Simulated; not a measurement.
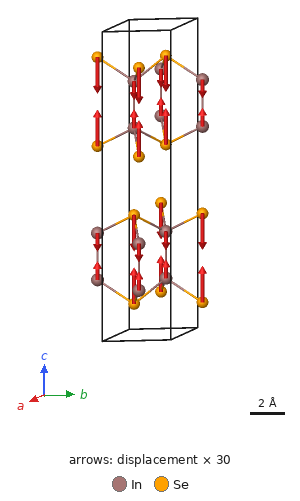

A relaxation of crystalline InSe (set up in P6_3/mmc). The starting structure is drawn; red arrows show the displacements (the part carried along by the change of the cell is left out), magnified 30 times.

Style: ball-and-stick. Shown: the cell of the calculation, slightly off an axis.

Method: DFT PBE, scalar-relativistic, plane waves, PAW. Set-up: plane-wave cutoff 420 eV; k-point mesh 12 × 12 × 2; occupations gaussian; smearing width 0.02 eV; no spin polarisation; cell relaxed at fixed volume; force threshold 0.01 eV/Å; at most 30 steps.

Atoms of which element are displaced furthest, and by how much?

Answer. Selenium: up to 0.075 Å, against 0.038 Å for indium.

What happened in the run?

Answer. The energy falls by 24.8 meV per cell of the calculation in 3 accepted moves (5 points after the start). The largest force component goes from 0.2 to 0.0018 eV/Å. Pressure: −1.06 GPa at the start and −0.07 GPa at the end. The line search rejected the trial step at point 1 of the run, counted from 0. At 1 point the geometry stayed and the basis and grid were re-selected for the new cell (energy shift of less than 0.05 meV per cell of the calculation at most each time). The largest moves relative to the cell, 0.075 Å, are those of Se atoms. Largest moves by element: Se 0.075 Å, In 0.038 Å. The drawn cell changes at constant volume: a = b 4.127 → 4.089 Å (−0.9 %), c 18.895 → 19.243 Å (+1.8 %). Some distances before and after: In–Se 2.707 → 2.682 Å, In–In 2.851 → 2.827 Å. The space group stays P6_3/mmc (No. 194). Cost: 4.5 min on 1 thread of Intel(R) Xeon(R) Platinum 8375C CPU @ 2.90GHz (Ice Lake), with other jobs on the host, peak memory 0.91 GiB.

Limits of the set-up: without a dispersion correction the spacing of layers or molecules that only dispersion holds together is unreliable.
